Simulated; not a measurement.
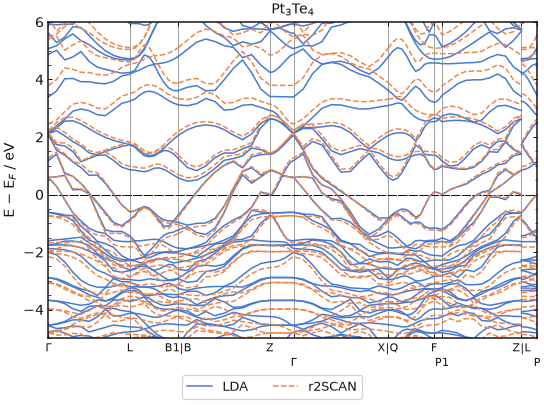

Band structures of Pt3Te4, space group R-3m (No. 166), 7 atoms in the primitive cell (a = 3.988 Å, c = 35.390 Å (hexagonal axes)), by two methods on the same cell. Each is counted from its own Fermi level.

How do the methods compare?

Answer. Both give a metal. Levels within 1 eV of the Fermi level in either run differ by 0.06 eV on average and by 0.14 eV at most (between Γ and L). Filled levels 1 to 5 eV under it lie 0.20 eV higher on average in LDA than in r2SCAN.

Settings. LDA: built-in PAW, no spin polarisation, no spin-orbit coupling, 8×8×8 k mesh, 420 eV cutoff, Fermi-Dirac smearing of 0.05 eV. r2SCAN: built-in PAW, no spin polarisation, no spin-orbit coupling, 8×8×8 k mesh, 500 eV cutoff, Fermi-Dirac smearing of 0.05 eV.

In reduced coordinates of the cell that was run, L is (0.5, 0, 0), B1 is (0.5, 0.173, −0.173), B is (0.827, 0.5, 0.173), Z is (0.5, 0.5, 0.5), X is (0.337, 0, −0.337), Q is (0.663, 0.337, 0), F is (0.5, 0.5, 0), P1 is (0.663, 0.663, 0.173) and P is (0.827, 0.337, 0.337). The cell is at 2 GPa in r2SCAN and −4 GPa in LDA. Spin-orbit coupling is left out, which matters for Pt and Te. The PAW data sets were made with another functional.

Wall times with 7 atoms in the input: LDA band structure, 34 s; r2SCAN band structure, 62 s. They ran on 4 threads of AMD EPYC (Zen 3). Launch command: `dft run input.yaml --threads 4 --pin off --max-ram 11264MiB --backend cpu --events-out ev --progress --plain --runs-dir out`. Each time covers all that its run computed. The hosts were shared, and the program was a development build.
